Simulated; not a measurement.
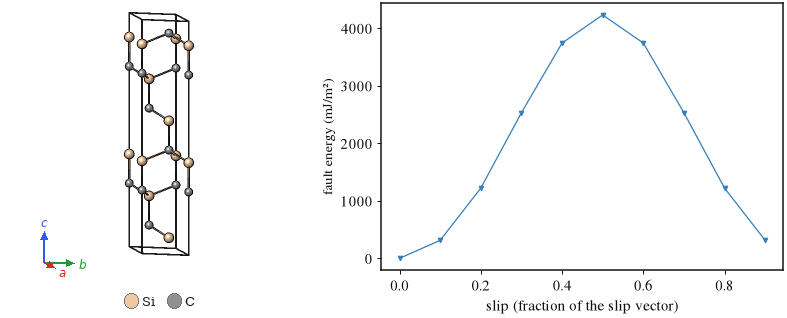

The picture above shows the fault energy against slip for SiC, space group F-43m (No. 216). The cell is drawn beside the plot.

Starting cell:
```xyz
12
Lattice="2.1740 -2.1740 0.0000 2.1740 0.0000 -2.1740 8.6960 8.6960 8.6960" Properties=species:S:1:pos:R:3 pbc="T T T"
Si    3.4419   -0.9061   -0.9061
Si    7.7899    7.7899    7.7899
Si    3.4419    1.2679    1.2679
Si    7.7899    3.4419    3.4419
Si    3.4419    3.4419    3.4419
Si    7.7899    5.6159    5.6159
C     6.7029    2.3549    2.3549
C     6.7029    0.1809    0.1809
C     6.7029    4.5289    4.5289
C    11.0509    6.7029    6.7029
C     6.7029    6.7029    6.7029
C     2.3549    0.1809    0.1809
```

How it was computed, with an electronic-structure code: rigid slide of a crystal across a plane by tilting cell vector c, one fault a cell, unrelaxed, by plane-wave density functional theory with PAW datasets, free energies less that of the undisturbed cell; scalar-relativistic. Level: r2SCAN, no spin polarisation.

wave cutoff 500 eV; k mesh 10×10×2; occupations Gaussian; smearing width 0.05 eV; k shift (0, 0, 0) (mesh steps); start as given; height of the cut 0 (fraction of cell vector c); slip vector (1, 0) (multiples of cell vectors a and b).

The points at slip 0.6, 0.7, 0.8 and 0.9 follow from computed ones by symmetry.

From this curve and the settings, what does the calculation give for the shear traction and gap on the k mesh at the same points?

The shear traction goes from 0.00 GPa at slip 0.0 to −20.24 GPa at 0.9, not monotonically, with a high of 44.61 GPa at 0.3 and a low of −44.61 GPa at 0.7. The gap on the k mesh stays open and runs from 1.710 eV at slip 0.0 to 1.460 eV at 0.9, with its least value, 0.845 eV, at 0.3.

```
slip (fraction of the slip vector)  shear traction (GPa)  gap on the k mesh (eV)
                               0.0                  0.00                   1.710
                               0.1                 20.24                   1.460
                               0.2                 37.85                   1.135
                               0.3                 44.61                   0.845
                               0.4                 30.40                   0.897
                               0.5                  0.00                   1.345
                               0.6                -30.40                   0.897
                               0.7                -44.61                   0.845
                               0.8                -37.85                   1.135
                               0.9                -20.24                   1.460
```

Keep in mind: reference crystal is not relaxed.

Timing: 6 of the runs behind this (r2SCAN single point; inputs of 12 atoms) needed 19 s to 1.7 min of wall time each (median 79 s), on 2 threads of Intel Xeon at 2.5 GHz (Skylake/Cascade Lake). Launch command: `dft run input.yaml --threads 2 --pin off --max-ram 5120MiB --backend cpu --events-out ev --progress --plain --runs-dir out`. The hosts were shared, so the times are rough. The program was a development build.
